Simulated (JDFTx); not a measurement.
System: rocksalt NbC, space group Fm-3m, 2 atoms in the primitive cell. The cell is scaled at fixed shape and fractional positions; at the middle volume, cubic a = 4.469 Å. Level of theory: PBE, PseudoDojo-SR-PBE-0.5-standard, no spin polarisation, no spin-orbit coupling, 10×10×10 k mesh, 1116 eV cutoff, Fermi-Dirac smearing of 0.05 eV; code JDFTx.

It is a metal. At 11.16 Å³/atom some levels near the Fermi level are L double above at +2.19 eV, X single above at +2.06 eV and X double below at −1.25 eV (named by k point, degeneracy and side).

### How does each level move against the Fermi level from 10.49 Å³/atom to 11.83 Å³/atom?

L double above goes from +2.42 to +1.99 eV, X single above goes from +2.27 to +1.86 eV and X double below stays near −1.24 eV.

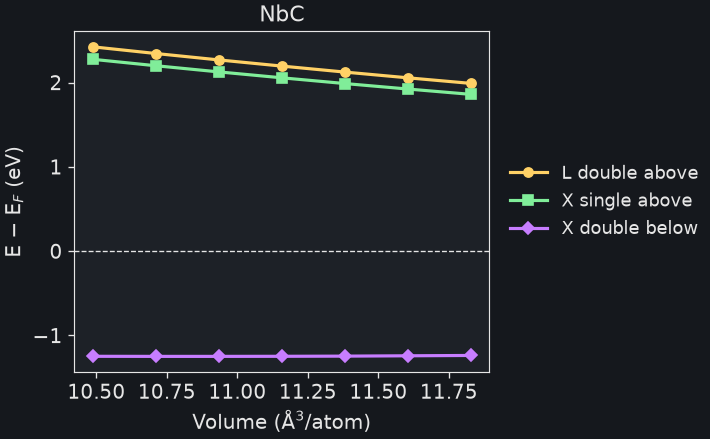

Levels at named k points against volume, from the Fermi level of each run. Each is named by its point, its degeneracy (spin aside) and its side of the Fermi level at the middle volume, where it is the nearest level on that side.

| volume | L double above (eV) | X single above (eV) | X double below (eV) |
| --- | --- | --- | --- |
| 10.49 Å³/atom | 2.42 | 2.27 | −1.25 |
| 10.71 Å³/atom | 2.34 | 2.20 | −1.25 |
| 10.93 Å³/atom | 2.27 | 2.13 | −1.25 |
| 11.16 Å³/atom | 2.19 | 2.06 | −1.25 |
| 11.38 Å³/atom | 2.12 | 1.99 | −1.25 |
| 11.60 Å³/atom | 2.06 | 1.92 | −1.24 |
| 11.83 Å³/atom | 1.99 | 1.86 | −1.24 |

The Fermi level is that of this mesh and smearing. The pressure runs from 26 to −13 GPa along the series.

Wall times with 2 atoms in the input: PBE equation of state (6 runs), 44 to 47 s each; PBE single point, 48 s. They ran on one thread of Arm Neoverse V1. Launch command: `jdftx -c 1 -i NbC.in -o NbC.out`. Each time covers all that its run computed. The hosts were shared, so the times are rough.
